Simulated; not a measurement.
**Two runs on Cd**

System: Cd (P-1, 1 atom in the cell).
Method of run A: DFT PBEsol, scalar-relativistic, plane waves, PAW, no spin polarisation.

The structure derives from a Materials Project entry. Text and figures count atoms from 1; the logs count them from 0 in places.

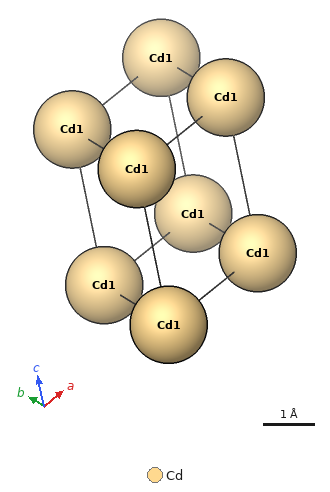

Figure 1. The input geometry (spheres-only view of the cell of the calculation, set on other vectors, seen slightly off an axis; atoms are numbered from 1 in the order of the input).

**The input, run A**
```yaml
crystal:
  lattice:
    - [1.485564781, 0.9283960635, 2.3688859524]
    - [-1.730493522, 0.9283960635, 2.5296888676]
    - [-0.1224643705, -1.856792127, 2.44928741]
  atoms:
    - { symbol: Cd, position: [0.0, 0.0, 0.0] }
basis:
  ecutwfc: 420
kpoints:
  mp_grid: { grid: [18, 18, 18] }
hamiltonian:
  xc: pbesol
scf:
  occupations: { method: gaussian, width: 0.15 }
output:
  forces: true
  stress: true
  eigenvalues: true
```

Hardware: 1 thread of an Arm (aarch64) CPU, shared host.

**Output, shortened to warnings, some set-up lines, iterations and results (run A)**
```
Basis set: ecut = 420 eV, 433 PW (Γ), exchange–correlation on 40×48×48 points (8 copies of the dense FFT grid, shifted against one another)
Symmetry: 2 space group operations
k-points: 2920 of 5832
Initial density: superposition of atomic densities (neutral atoms: chi_scale 0, normalization atom), corrected by the library's trained network
[...]
SCF iter   1: F=—  HF=-8184.037640 eV  |F-HF|=—  |Δ(HF+E_count)|=         —  Δρ=5.84e-3  dr2=6.28e-3  ethr=1.77e-3  ⟨swp⟩=5.0  Hψ=202049  notcnv=0
SCF iter   2: F=—  HF=-8184.035785 eV  |F-HF|=—  |Δ(HF+E_count)|=   1.86e-3  Δρ=1.70e-3  dr2=6.64e-4  ethr=3.14e-5  ⟨swp⟩=2.2  Hψ=83988  notcnv=0
SCF iter   3: F=—  HF=-8184.035548 eV  |F-HF|=—  |Δ(HF+E_count)|=   2.36e-4  Δρ=4.67e-4  dr2=1.51e-5  ethr=3.32e-6  ⟨swp⟩=2.1  Hψ=56157  notcnv=0
SCF iter   4: F=—  HF=-8184.035541 eV  |F-HF|=—  |Δ(HF+E_count)|=   7.56e-6  Δρ=6.06e-5  dr2=3.11e-7  ethr=7.55e-8  ⟨swp⟩=2.0  Hψ=64933  notcnv=0
SCF iter   5: F=-8184.035541 eV  HF=-8184.035541 eV  |F-HF|=1.18e-10  |Δ(HF+E_count)|=   1.54e-7  Δρ=2.70e-6  dr2=4.05e-10  ethr=1.55e-9  ⟨swp⟩=2.0  Hψ=64229  notcnv=0
SCF iter   6: F=-8184.035541 eV  HF=-8184.035541 eV  |F-HF|=1.09e-11  |Δ(HF+E_count)|=  1.79e-10  Δρ=3.65e-7  dr2=1.75e-11  ethr=2.03e-12  ⟨swp⟩=1.1  Hψ=123373  notcnv=0
SCF 1 converged in 6 iterations: F = -8184.035541 eV  dr2 = 1.75e-11
SCF converged after 6 iterations
Free energy (F): -8184.035541 eV
Harris-Foulkes:  -8184.035541 eV  (|F-HF|=1.09e-11)
Internal energy: -8184.031458 eV  (E = F + TS)
E sigma→0 (E₀):  -8184.033500 eV
Entropy (-TS):   -0.004083 eV (-4.083 meV/atom)
Fermi energy:    14.189449 eV
--- Per-component energies (eV) ---
  E_band       = -400.373300
  E_kinetic    = 504.722393
  E_local      = -2950.438546  (includes V_loc(G=0)·N_el)
  E_nonlocal   = 35.243398
  E_hartree    = 1384.711767
  E_xc         = -175.728638
  E_vxc        = -221.400424  (∫ρ·V_xc dr)
  E_paw        = -4012.703829  (= ΣΔE_a)
  E_vpaw       = -537.923946  (= ΣTr[D̂ρ^β])
  E_aug_tail   = 0.000012  (compensation charges beyond the density's cutoff)
  E_ewald      = -2970.179975
  E_core_change = 0.341960  (= ΣΔE_core)
  E_smearing   = -0.004083  (= −TS)
  E_closure    = -0.000000  (closes the sum)
  Σ components = -8184.035541   (vs F -8184.035541, Δ=0.00e0)
--- Forces (eV/Å), atoms counted from 1 ---
  atom   1  Cd     0.00000000     0.00000000     0.00000000
  max |Σ_I F_I| component: 0.00e0 eV/Å
--- Stress (GPa, compression-positive) ---
       -2.046160      -0.792255       1.320328
       -0.792255      -1.777067       0.464375
        1.320328       0.464375      -1.784260
  P = ⅓ Tr σ = -1.8692 GPa (-18.692 kbar)
```

The input of run B differs as follows (lines with − go, lines with + come):
```diff
-    - [1.485564781, 0.9283960635, 2.3688859524]
-    - [-1.730493522, 0.9283960635, 2.5296888676]
-    - [-0.1224643705, -1.856792127, 2.44928741]
+    - [1.5467969663, 0.9283960635, 2.4090866812]
+    - [-1.6692613368, 0.9283960635, 2.4894881388]
+    - [-0.0612321853, -1.856792127, 2.44928741]
```

How does run B compare with run A?

With the same functional and potentials, run B lies 5.9 meV per atom lower. The pressure goes from −1.87 to −2.18 GPa. The volume per atom goes from 21.88 to 21.93 Å³. The number of SCF iterations is the same. The plane waves at Γ go from 433 to 427.

**Output, shortened to warnings, some set-up lines, iterations and results (run B)**
```
Basis set: ecut = 420 eV, 427 PW (Γ), exchange–correlation on 48×48×48 points (8 copies of the dense FFT grid, shifted against one another)
Symmetry: 2 space group operations
k-points: 2920 of 5832
Initial density: superposition of atomic densities (neutral atoms: chi_scale 0, normalization atom), corrected by the library's trained network
[...]
SCF iter   1: F=—  HF=-8184.043486 eV  |F-HF|=—  |Δ(HF+E_count)|=         —  Δρ=5.80e-3  dr2=6.20e-3  ethr=1.77e-3  ⟨swp⟩=5.0  Hψ=202133  notcnv=0
SCF iter   2: F=—  HF=-8184.041651 eV  |F-HF|=—  |Δ(HF+E_count)|=   1.83e-3  Δρ=1.69e-3  dr2=6.49e-4  ethr=3.10e-5  ⟨swp⟩=2.2  Hψ=84817  notcnv=0
SCF iter   3: F=—  HF=-8184.041420 eV  |F-HF|=—  |Δ(HF+E_count)|=   2.31e-4  Δρ=4.64e-4  dr2=1.47e-5  ethr=3.24e-6  ⟨swp⟩=2.1  Hψ=55947  notcnv=0
SCF iter   4: F=—  HF=-8184.041415 eV  |F-HF|=—  |Δ(HF+E_count)|=   5.05e-6  Δρ=5.96e-5  dr2=2.99e-7  ethr=7.33e-8  ⟨swp⟩=2.0  Hψ=64934  notcnv=0
SCF iter   5: F=-8184.041416 eV  HF=-8184.041416 eV  |F-HF|=1.26e-10  |Δ(HF+E_count)|=   1.53e-7  Δρ=2.64e-6  dr2=3.42e-10  ethr=1.49e-9  ⟨swp⟩=2.0  Hψ=64221  notcnv=0
SCF iter   6: F=-8184.041416 eV  HF=-8184.041416 eV  |F-HF|=1.18e-11  |Δ(HF+E_count)|=  1.78e-10  Δρ=3.82e-7  dr2=1.91e-11  ethr=1.71e-12  ⟨swp⟩=1.1  Hψ=123315  notcnv=0
SCF 1 converged in 6 iterations: F = -8184.041416 eV  dr2 = 1.91e-11
SCF converged after 6 iterations
Free energy (F): -8184.041416 eV
Harris-Foulkes:  -8184.041416 eV  (|F-HF|=1.18e-11)
Internal energy: -8184.037447 eV  (E = F + TS)
E sigma→0 (E₀):  -8184.039431 eV
Entropy (-TS):   -0.003969 eV (-3.969 meV/atom)
Fermi energy:    14.138921 eV
--- Per-component energies (eV) ---
  E_band       = -400.882886
  E_kinetic    = 504.675686
  E_local      = -2950.940864  (includes V_loc(G=0)·N_el)
  E_nonlocal   = 35.260619
  E_hartree    = 1384.721169
  E_xc         = -175.698523
  E_vxc        = -221.359768  (∫ρ·V_xc dr)
  E_paw        = -4012.725158  (= ΣΔE_a)
  E_vpaw       = -537.961206  (= ΣTr[D̂ρ^β])
  E_aug_tail   = 0.000012  (compensation charges beyond the density's cutoff)
  E_ewald      = -2969.672349
  E_core_change = 0.341960  (= ΣΔE_core)
  E_smearing   = -0.003969  (= −TS)
  E_closure    = -0.000000  (closes the sum)
  Σ components = -8184.041416   (vs F -8184.041416, Δ=0.00e0)
--- Forces (eV/Å), atoms counted from 1 ---
  atom   1  Cd     0.00000000     0.00000000     0.00000000
  max |Σ_I F_I| component: 0.00e0 eV/Å
--- Stress (GPa, compression-positive) ---
       -2.152630      -0.429900       0.566738
       -0.429900      -2.010362       0.116258
        0.566738       0.116258      -2.365986
  P = ⅓ Tr σ = -2.1763 GPa (-21.763 kbar)
```

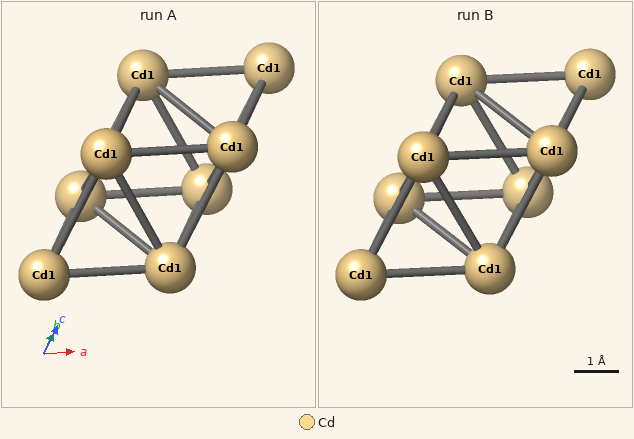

Figure 2. The two input geometries at one scale (ball-and-stick view of the cell of the calculation, set on other vectors, seen at an oblique angle). No atom moves by more than 0.005 Å relative to the cell. Cell: a 2.946 → 3.010 Å (+2.2 %), b 3.076 → 3.074 Å (−0.1 %), c 3.202 → 3.138 Å (−2.0 %), α 61.6° → 62.4°, γ 64.5° → 63.8°. Volume +0.2 %. Among the contacts that change: Cd1–Cd1 3.202 → 3.138 Å.

**The two runs side by side**

| quantity | run A | run B |
| --- | --- | --- |
| outcome | converged | converged |
| free energy per atom (eV) | −8184.0355 | −8184.0414 |
| energy per atom, smearing taken to zero (eV) | −8184.0335 | −8184.0394 |
| gap on the mesh (eV) | 0.00 | 0.00 |
| pressure (GPa) | −1.87 | −2.18 |
| volume per atom (Å³) | 21.88 | 21.93 |
| largest force (eV/Å) | 0.000 | 0.000 |
| SCF iterations | 6 | 6 |
| irreducible k-points | 2920 | 2920 |
| plane waves at Γ | 433 | 427 |
| wall time (shared host) | 41 s | 41 s |
